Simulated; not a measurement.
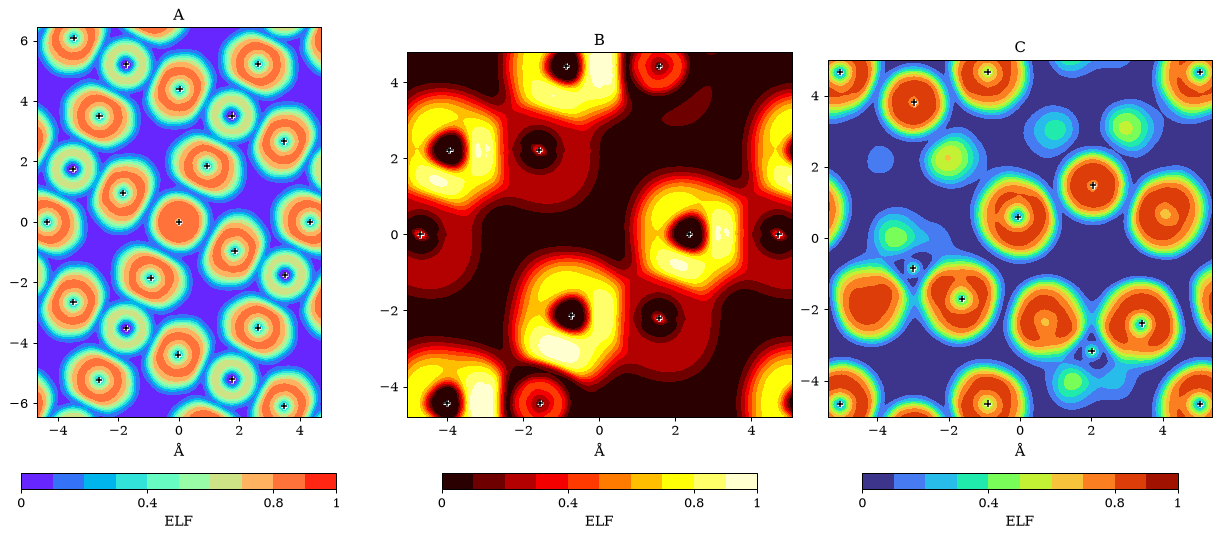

The ELF of 3 systems, each on a plane through atoms (crosses mark nuclei in the plane).

Computed with DFT PBEsol, scalar-relativistic, plane waves, PAW.

System 1: MgGa₁₅P₁₆ (cell charge −1, with a compensating background) (cell with a defect), the (11̄0) plane of the calculation cell. 

System 2: Sr₇LuTi₆O₂₁ (cell with a defect), the (101) plane of the calculation cell. The program warned that a starting moment wasn't kept; spin-polarised, but the moments vanished.

```
CELL_PARAMETERS angstrom
-3.89114 3.89114 -3.89114
7.78228 3.89114 0.00000
0.00000 -7.78228 -3.89114
ATOMIC_POSITIONS crystal
Sr 0.85535 0.42984 0.14086
Sr 0.14307 0.57343 0.86041
Sr 0.57143 0.28571 0.42857
Sr 0.43163 0.71756 0.57270
Sr 0.71123 0.85387 0.28444
Sr 0.99979 0.99800 0.99673
Sr 0.28750 0.14159 0.71629
Lu 0.07143 0.28571 0.42857
Ti 0.35936 0.42798 0.13899
Ti 0.78350 0.14345 0.71815
Ti 0.64894 0.57530 0.86042
Ti 0.92576 0.71756 0.57083
Ti 0.21710 0.85387 0.28631
Ti 0.49391 0.99613 0.99672
O 0.22847 0.36491 0.27977
O 0.50802 0.50591 0.00470
O 0.91439 0.20651 0.57737
O 0.79114 0.64855 0.72072
O 0.07143 0.78571 0.42857
O 0.35172 0.92288 0.13642
O 0.63483 0.06552 0.85245
O 0.37727 0.43452 0.65657
O 0.64387 0.57786 0.35789
O 0.07143 0.28571 0.92857
O 0.93190 0.70959 0.07264
O 0.21096 0.86184 0.78450
O 0.49899 0.99357 0.49926
O 0.76559 0.13691 0.20057
O 0.14927 0.05771 0.34937
O 0.42830 0.21503 0.06574
O 0.85503 0.92978 0.64876
O 0.71455 0.35640 0.79140
O 0.99359 0.51371 0.50777
O 0.28783 0.64165 0.20838
O 0.57143 0.78571 0.92857
```

System 3: Hf₅Si₆O₂₄ (cell charge −1, with a compensating background) (cell with a defect), the (110) plane of the calculation cell. Spin-polarised.

> Which map belongs to which system?

Panel A is system 2, Sr₇LuTi₆O₂₁: the plane holds Lu, Ti and O. Ti–O (1.85 Å): the ELF peaks at about 0.85 in the valence shell of O, 0.6 Å from its nucleus, and is about 0.25 at the midpoint (no localised pair shows between them). Panel B is system 1, MgGa₁₅P₁₆: the plane holds Mg, Ga and P. Ga–P (2.34 Å): the ELF peaks at about 0.90 in the valence shell of P, 0.8 Å from its nucleus, and is about 0.75 at the midpoint. Panel C is system 3, Hf₅Si₆O₂₄: the plane holds Hf, Si and O. Si–O (1.62 Å): the ELF peaks at about 0.85 between the atoms.

Run times: 3 timed runs behind this (PBEsol relaxation; inputs of 32 to 35 atoms) took 19 s to 2.3 min of wall time each, on 8 threads of Arm Neoverse V2. Launch command: `dft run input.yaml --threads 8 --pin off --max-ram 16384MiB --backend cpu --events-out ev --progress --plain --runs-dir out`. The hosts were shared, and the program was a development build.
